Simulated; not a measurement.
# ScCuS2: relaxation and properties, part 3 of 4

This session takes ScCuS2 and sets out to find the equilibrium cell, compute bands, density of states and charges and locate the band edges and the effective masses.

DFT r2SCAN, scalar-relativistic, plane waves, PAW.

### 4 Bands, states and charges

input.yaml

```yaml
crystal:
  lattice:
    - [3.7337515508, 0.0, 0.0]
    - [-1.8668757754, 3.2335236945, 0.0]
    - [0.0, 0.0, 5.9978729754]
  atoms:
    - { symbol: Sc, position: [0.0, 0.0, 0.0022806045] }
    - { symbol: Cu, position: [0.3333333333, 0.6666666667, 0.4012137834] }
    - { symbol: S, position: [0.3333333333, 0.6666666667, 0.7779600482] }
    - { symbol: S, position: [0.6666666667, 0.3333333333, 0.2613455639] }
basis:
  ecutwfc: 500
kpoints:
  mp_grid: { grid: [9, 9, 6] }
  band_path:
    path:
      - [[0.0, 0.0, 0.0], [0.5, 0.0, 0.0], [0.33333333, 0.33333333, 0.0], [0.0, 0.0, 0.0], [0.0, 0.0, 0.5], [0.5, 0.0, 0.5], [0.33333333, 0.33333333, 0.5], [0.0, 0.0, 0.5]]
      - [[0.5, 0.0, 0.5], [0.5, 0.0, 0.0]]
      - [[0.33333333, 0.33333333, 0.5], [0.33333333, 0.33333333, 0.0]]
    npoints: 14
hamiltonian:
  xc: r2scan
scf:
  occupations: { method: gaussian, width: 0.02 }
  n_extra_bands: 10
output:
  forces: true
  stress: true
  eigenvalues: true
  populations: true
  dos: { projected: true, de: 0.02, nscf_kmesh: { grid: [14, 14, 9] } }
  bader: true
  write_density: true
  write_potential: true
  elf: true
  volumetric_format: npy
```

Run with:

```bash
$ dft run input.yaml --threads 1 --pin off --max-ram 2560MiB --backend cpu --events-out ev --progress --plain --runs-dir out
```

What it wrote:

```text
Warning: RAYON_NUM_THREADS=1 ignored (pool sized by the plan → 1); use --threads N
scf.n_extra_bands = 10 over 21 filled bands (N_el = 42.0): the run solves 31 bands
Engine: dft, aarch64-unknown-linux-gnu
Pseudopotentials: kind: paw
Pseudopotential: Sc, paw, valence charge 11, recommended cutoff 500 eV (meta_gga), Sc.paw
Pseudopotential: Cu, paw, valence charge 19, recommended cutoff 500 eV (meta_gga), Cu.paw
Pseudopotential: S, paw, valence charge 6, recommended cutoff 500 eV (meta_gga), S.paw
Functional definition: r2SCAN
  parameter k0 = 0.174
  parameter k1 = 0.065
  parameter a1 = 4.9479
  exchange = r2scan_x(k0 = k0, k1 = k1, a1 = a1)
  correlation = r2scan_c
Crystal: 4 atoms, lattice volume = 72.413 Å³
Basis set: ecut = 500 eV, 1809 PW (Γ), exchange–correlation on 120×120×180 points (64 copies of the dense FFT grid, shifted against one another)
Bands: 31, of which v1, the nominal top of the filled ones, is band 21 counted from 1 (20 counted from 0)
Symmetry: 6 space group operations
Space group: P3m1 (ITA 156), of the structure as read, at distance tolerance 4.2e-5 Å
k-points: 62 of 486 (time reversal used)
Non-local potential: Sc, projectors of the file, l = 0: 3, l = 1: 2, l = 2: 3, l = 3: 1
Non-local potential: Cu, projectors of the file, l = 0: 3, l = 1: 2, l = 2: 3, l = 3: 1
Non-local potential: S, projectors of the file, l = 0: 2, l = 1: 2, l = 2: 2
PAW form: soft (Blöchl's): semilocal exchange-correlation on the pseudo side does not see the compensation charge
PAW frozen core: Sc, regenerated for the run's functional (the file was generated under x = pbe(κ = 0.804, μ = 0.2195149727645171), c = pbe(β = 0.06672455060314922))
PAW frozen core: Cu, regenerated for the run's functional (the file was generated under x = pbe(κ = 0.804, μ = 0.2195149727645171), c = pbe(β = 0.06672455060314922))
PAW frozen core: S, regenerated for the run's functional (the file was generated under x = pbe(κ = 0.804, μ = 0.2195149727645171), c = pbe(β = 0.06672455060314922))
PAW one-centre angular grid: Sc, 590 points (default); XC on 160 Gauss nodes
PAW one-centre angular grid: Cu, 590 points (default); XC on 160 Gauss nodes
PAW one-centre angular grid: S, 302 points (default); XC on 160 Gauss nodes
Initial density: superposition of atomic densities (neutral atoms: chi_scale 0, normalization atom), corrected by the library's trained network
Initial wavefunctions: pseudopotential atomic-orbital guess
Functional: x = r2scan, c = r2scan; τ floored in thin density (d = 2e-4 eV/Å³)
SCF iter   1: F=—  HF=-10589.463033 eV  |F-HF|=—  |Δ(HF+E_count)|=         —  Δρ=2.63e-2  dr2=4.50e-1  dr2_τ=2.05e-2  ethr=1.77e-3  ⟨swp⟩=6.0  Hψ=8372  notcnv=0  defer=3
preconditioner: auto → Resta (q_TF=auto, 2.492 Å⁻¹)  ε∞=6.0  [insulator: Δε(μ)=1.457 eV  Ē_g=9.958 eV  σ=0.020 eV  W_gap=1.00  n_scr=22 (ndim 8)  ℏωp=22.3 eV  f_vac=0.026  D(μ)=0.00/eV (n_scr^D=0)  ε∞_Penn≈6.0]
SCF iter   2: F=—  HF=-10589.509920 eV  |F-HF|=—  |Δ(HF+E_count)|=   4.69e-2  Δρ=2.28e-2  dr2=2.40e-1  dr2_τ=4.21e-3  ethr=1.07e-3  ⟨swp⟩=2.2  Hψ=3455  notcnv=0  defer=258
SCF iter   3: F=—  HF=-10589.457142 eV  |F-HF|=—  |Δ(HF+E_count)|=   5.28e-2  Δρ=6.82e-3  dr2=3.14e-2  dr2_τ=2.15e-4  ethr=5.71e-4  ⟨swp⟩=2.0  Hψ=2623  notcnv=0  defer=258
SCF iter   4: F=—  HF=-10589.453206 eV  |F-HF|=—  |Δ(HF+E_count)|=   3.94e-3  Δρ=1.34e-3  dr2=7.77e-4  dr2_τ=7.13e-5  ethr=7.47e-5  ⟨swp⟩=2.0  Hψ=2780  notcnv=0  defer=258
SCF iter   5: F=—  HF=-10589.453467 eV  |F-HF|=—  |Δ(HF+E_count)|=   2.62e-4  Δρ=5.44e-4  dr2=2.27e-4  dr2_τ=6.20e-6  ethr=1.85e-6  ⟨swp⟩=2.0  Hψ=2705  notcnv=0  defer=258
SCF iter   6: F=—  HF=-10589.453524 eV  |F-HF|=—  |Δ(HF+E_count)|=   5.63e-5  Δρ=4.49e-4  dr2=1.74e-4  dr2_τ=4.92e-6  ethr=5.41e-7  ⟨swp⟩=2.0  Hψ=2450  notcnv=0  defer=258
SCF iter   7: F=—  HF=-10589.453500 eV  |F-HF|=—  |Δ(HF+E_count)|=   2.39e-5  Δρ=9.49e-5  dr2=1.08e-5  dr2_τ=1.08e-7  ethr=4.15e-7  ⟨swp⟩=1.0  Hψ=1665  notcnv=0  defer=258
SCF iter   8: F=—  HF=-10589.453501 eV  |F-HF|=—  |Δ(HF+E_count)|=   1.10e-6  Δρ=1.17e-5  dr2=2.04e-7  dr2_τ=1.06e-8  ethr=2.56e-8  ⟨swp⟩=2.6  Hψ=2510  notcnv=0  defer=258
SCF iter   9: F=-10589.453501 eV  HF=-10589.453501 eV  |F-HF|=6.15e-8  |Δ(HF+E_count)|=   2.01e-8  Δρ=1.07e-5  dr2=9.28e-8  dr2_τ=7.32e-10  ethr=2.38e-10  ⟨swp⟩=13.0  Hψ=12624  notcnv=0
SCF 1 converged in 9 iterations: F = -10589.453501 eV  dr2 = 9.28e-8
NSCF: frozen V_eff on 129 k-points
NSCF: frozen V_eff on 184 k-points
SCF converged after 9 iterations
Free energy (F): -10589.453501 eV
Harris-Foulkes:  -10589.453501 eV  (|F-HF|=6.15e-8)
Internal energy: -10589.453501 eV  (E = F + TS)
E sigma→0 (E₀):  -10589.453501 eV
Fermi energy:    9.791633 eV
--- Per-component energies (eV) ---
  E_band       = -677.448562
  E_kinetic    = 777.943146
  E_local      = -6949.294305  (includes V_loc(G=0)·N_el)
  E_nonlocal   = 539.187508
  E_hartree    = 3010.014423
  E_xc         = -369.619607
  E_vxc        = -457.690236  (∫ρ·V_xc dr)
  E_paw        = -3867.418694  (= ΣΔE_a)
  E_vpaw       = -634.475640  (= ΣTr[D̂ρ^β])
  E_aug_tail   = 0.000153  (compensation charges beyond the density's cutoff)
  E_vtau       = 26.827199  (kinetic-family band-sum trace: ∫τ·v_τ [+ j·A + Jᵃ·Aᵃ] dr)
  E_ewald      = -3729.506991
  E_core_change = -0.759133  (= ΣΔE_core)
  E_smearing   = -0.000000  (= −TS)
  E_closure    = 0.000000  (closes the sum)
  Σ components = -10589.453501   (vs F -10589.453501, Δ=0.00e0)
--- Forces (eV/Å), atoms counted from 1 ---
  atom   1  Sc     0.00000000    -0.00000000    -0.00071793
  atom   2  Cu     0.00000000     0.00000000    -0.00101775
  atom   3  S      0.00000000    -0.00000000     0.00297362
  atom   4  S      0.00000000     0.00000000    -0.00131810
  max |Σ_I F_I| component: 8.02e-5 eV/Å
--- Stress (GPa, compression-positive) ---
       -0.004304       0.000000       0.000000
        0.000000      -0.004304      -0.000000
        0.000000      -0.000000       0.001219
  P = ⅓ Tr σ = -0.0025 GPa (-0.025 kbar)
--- Band table (eV; the first three rows and the last of 62) ---
  k-point 0: bands = ["-106.5559", "-62.4150", "-62.4027", "-62.4027", "-42.7981", "-20.4659", "-20.3809", "-20.3809", "-5.5863", "-3.8806", "3.1837", "4.7302", "4.7302", "5.7564", "6.5407", "6.5407", "7.0950", "7.0950", "9.0862", "9.2357", "9.2357", "10.9769", "10.9769", "11.0993", "12.2659", "12.6589", "12.6589", "14.4577", "16.7121", "16.7121", "18.6846"]
  k-point 1: bands = ["-106.5559", "-62.4150", "-62.4027", "-62.4027", "-42.7982", "-20.4659", "-20.3809", "-20.3809", "-5.5437", "-3.9561", "3.3505", "4.7215", "4.7215", "5.6809", "6.5450", "6.5450", "7.1502", "7.1502", "8.7462", "9.1209", "9.1209", "10.9574", "10.9574", "11.2081", "12.5685", "12.8232", "12.8232", "14.6312", "16.6443", "16.6443", "18.1072"]
  k-point 2: bands = ["-106.5559", "-62.4150", "-62.4027", "-62.4027", "-42.7982", "-20.4661", "-20.3810", "-20.3810", "-5.4462", "-4.1171", "3.7542", "4.7046", "4.7046", "5.4502", "6.5499", "6.5499", "7.2828", "7.2828", "8.2290", "8.8813", "8.8813", "10.9285", "10.9285", "11.3082", "13.1293", "13.1594", "13.1594", "15.1700", "16.4486", "16.4486", "17.0889"]
  k-point 61: bands = ["-106.5558", "-62.4149", "-62.4031", "-62.4030", "-42.7892", "-20.4584", "-20.4514", "-20.4383", "-4.5242", "-3.5805", "3.0561", "3.7061", "4.5661", "5.3499", "5.7101", "5.9774", "6.7822", "7.0740", "7.6615", "7.8516", "7.8733", "11.4005", "11.4672", "11.7758", "12.9483", "13.4771", "15.4204", "15.5229", "15.9523", "17.0130", "17.4869"]
--- Löwdin populations: 4 sites ---
  site symbol       q [e]
     0     Sc     10.1586
     1     Cu     18.3377
     2      S      6.5830
     3      S      6.6758
  spilling = 0.005832 (of n_electrons = 42.000000)
--- Bader charges: 4 sites ---
  site symbol  charge [e]  shift [e]
     0     Sc      1.8387     0.0005
     1     Cu      0.5476     0.0004
     2      S     -1.1882     0.0001
     3      S     -1.1981     0.0002
  estimated error of the sums over rays = 4.5e-4 e
```

Run time: 2.3 min. Hardware: 1 thread of Arm Neoverse V2, shared host; peak memory 0.67 GiB.

Site by site:

```
atom  Löwdin electrons  Bader charge (e)  Bader volume (Å³)
 Sc1             10.16             +1.84               10.1
 Cu2             18.34             +0.55               13.1
  S3              6.58             -1.19               26.7
  S4              6.68             -1.20               22.5
```

The Löwdin counts miss 0.25 of the 42 electrons, which the atomic orbitals do not span, so they are no charges.

From bands.tsv, the levels nearest the gap at the path's corners, in eV from the valence-band top:

```tsv
point	band 18	band 19	band 20	band 21	band 22	band 23	band 24	band 25
Γ	-2.14	-0.15	0.00	0.00	1.74	1.74	1.86	3.03
M	-2.04	-2.01	-1.80	-1.31	1.38	2.81	2.94	3.90
K	-2.05	-1.94	-1.51	-1.26	2.15	2.56	2.79	3.08
Γ	-2.14	-0.15	0.00	0.00	1.74	1.74	1.86	3.03
A	-1.87	-1.22	-0.48	-0.48	1.68	1.68	2.10	4.10
L	-2.15	-1.89	-0.96	-0.90	1.08	2.77	2.92	3.54
H	-2.16	-1.57	-1.38	-1.36	2.17	2.23	2.54	3.71
A	-1.87	-1.22	-0.48	-0.48	1.68	1.68	2.10	4.10
L	-2.15	-1.89	-0.96	-0.90	1.08	2.77	2.92	3.54
M	-2.04	-2.01	-1.80	-1.31	1.38	2.81	2.94	3.90
H	-2.16	-1.57	-1.38	-1.36	2.17	2.23	2.54	3.71
K	-2.05	-1.94	-1.51	-1.26	2.15	2.56	2.79	3.08
```

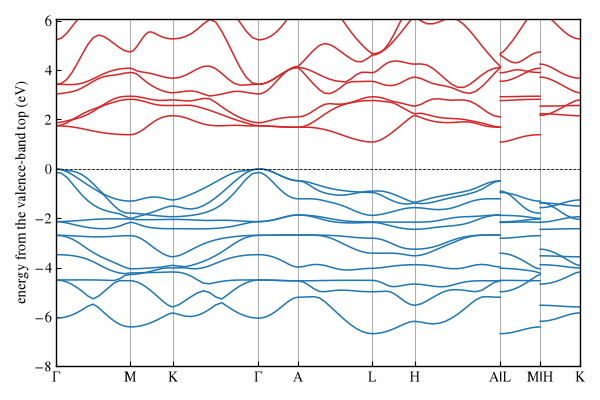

Bands along the path; filled bands blue, empty bands red. Deeper bands lie below the window drawn.

Counts of states by energy window (eV from the valence-band top), total and by projection:

```csv
from,to,total,Sc 3d,Cu 3d,S 3p
-6,-5,1.48,0.10,0.18,1.00
-5,-4,4.44,0.32,0.99,2.96
-4,-3,3.11,0.25,0.87,1.89
-3,-2,5.55,0.39,3.69,1.37
-2,-1,4.45,0.27,2.96,1.03
-1,0,1.85,0.12,0.96,0.72
0,1,0.00,0.00,0.00,0.00
1,2,2.04,1.63,0.08,0.16
2,3,3.96,3.41,0.05,0.27
3,4,3.42,2.13,0.03,0.57
4,5,1.20,0.46,0.01,0.17
5,6,1.82,0.16,0.01,0.19
6,7,1.68,0.11,0.01,0.15
```

Below -6 eV lie 21 or so more states.

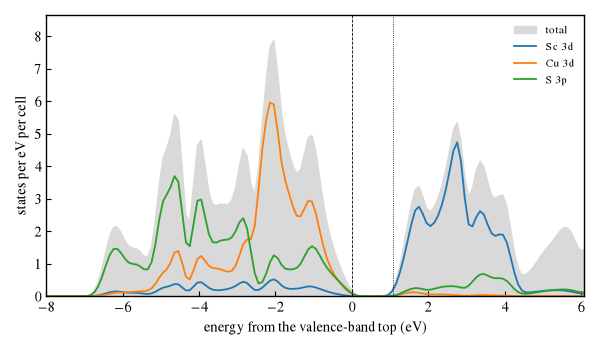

Total and projected density of states, smoothed over about 0.40 eV. The dotted line marks the lowest empty level found on the path.

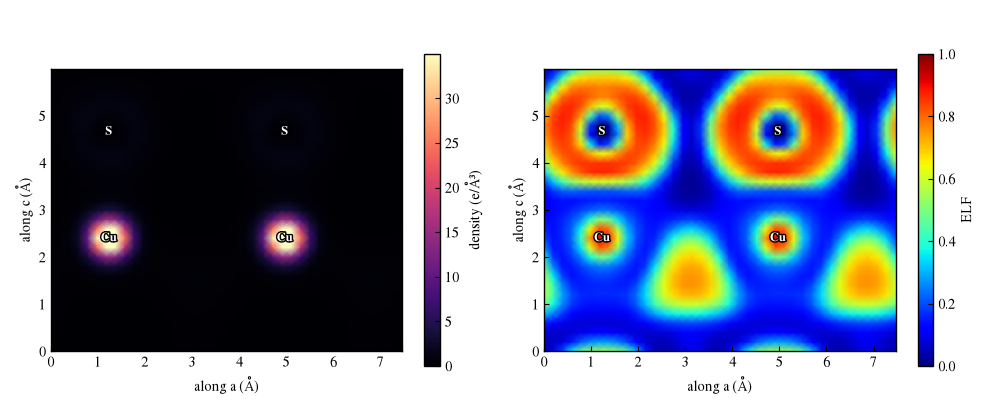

Density (left) and ELF (right) in a lattice plane of the grid's cell (edges 3.73 and 6.00 Å, at 0.667 of the third edge), which holds Cu and S. Only atoms in the plane are labelled; the density scale stops at 34.97 e/Å³. Both are smooth fields of the valence electrons: close to the nuclei they are not physical.

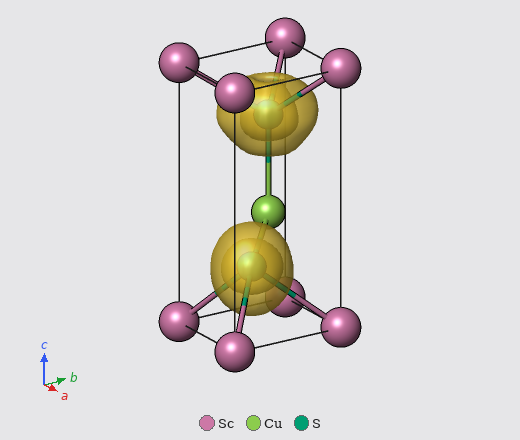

Surface of ELF = 0.81, drawn in one cell.

Outside the cores ELF peaks at 0.90 on the S–Sc line, 0.9 Å from S; 0.87 on the S–Cu line, 0.9 Å from S; 0.86 in the shell around S, 0.9 Å from S.

(Continued in part 4 of 4.)
